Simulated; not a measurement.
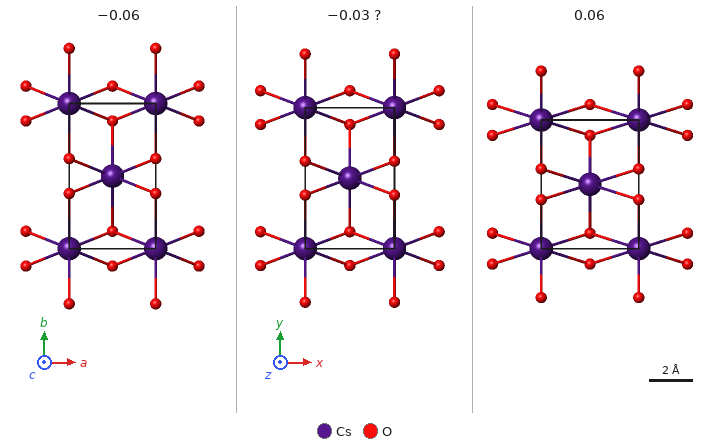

A scan of solid CsO (Immm): the cell is strained along x and oppositely along y, with the atoms kept at their fractional coordinates. x, y and z are the Cartesian axes of the input. Style: ball-and-stick. Shown: the conventional cell (2 times the calculation's cell), along the c axis. Lengths and directions refer to the drawn axes.

Theory: DFT LDA, scalar-relativistic, plane waves, PAW. Settings: plane-wave cutoff 420 eV; k-point mesh 8 × 8 × 8; occupations gaussian; smearing width 0.05 eV; no spin polarisation. Energies (free energies at the smearing named) are counted from the cell as listed in its source, which wasn't relaxed.

```tsv
strain	ΔE (meV/atom)
−0.0600	47.4
−0.0450	31.5
−0.0300	?
−0.0150	7.7
0.0000	0.0
0.0150	−4.8
0.0300	−6.5
0.0450	−4.9
0.0525	−2.7
0.0600	0.4
```

Q: Fill in the missing row.

A: A straight line between the two neighbours gives 19.6 meV/atom. A cubic through the four nearest rows (−0.0600, −0.0450, −0.0150, 0.0000) gives, with Lagrange weights, (−0.1667)(47.4) + (0.6667)(31.5) + (0.6667)(7.7) + (−0.1667)(0.0) = 18.2 meV/atom. The calculation gives 18.3 meV/atom, so the cubic is 0.1 meV/atom too low and the straight line 1.3 meV/atom too high, as the curve bends upwards here.

The whole profile:

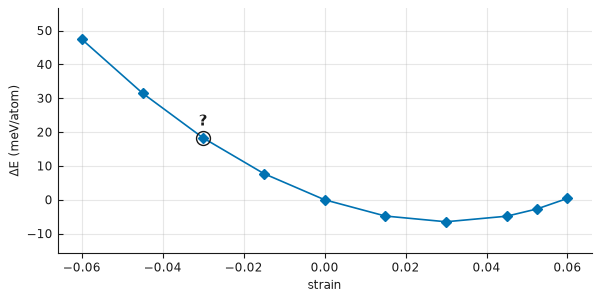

Cost: 10 of the runs behind this (LDA single point; inputs of 4 atoms) took 9.7 to 14 s of wall time each (median 11 s), on one thread of Arm Neoverse V2. Launch command: `dft run input.yaml --threads 1 --pin off --max-ram 2560MiB --backend cpu --events-out ev --progress --plain --runs-dir out`. The hosts were shared, so the times are rough. The program was a development build.
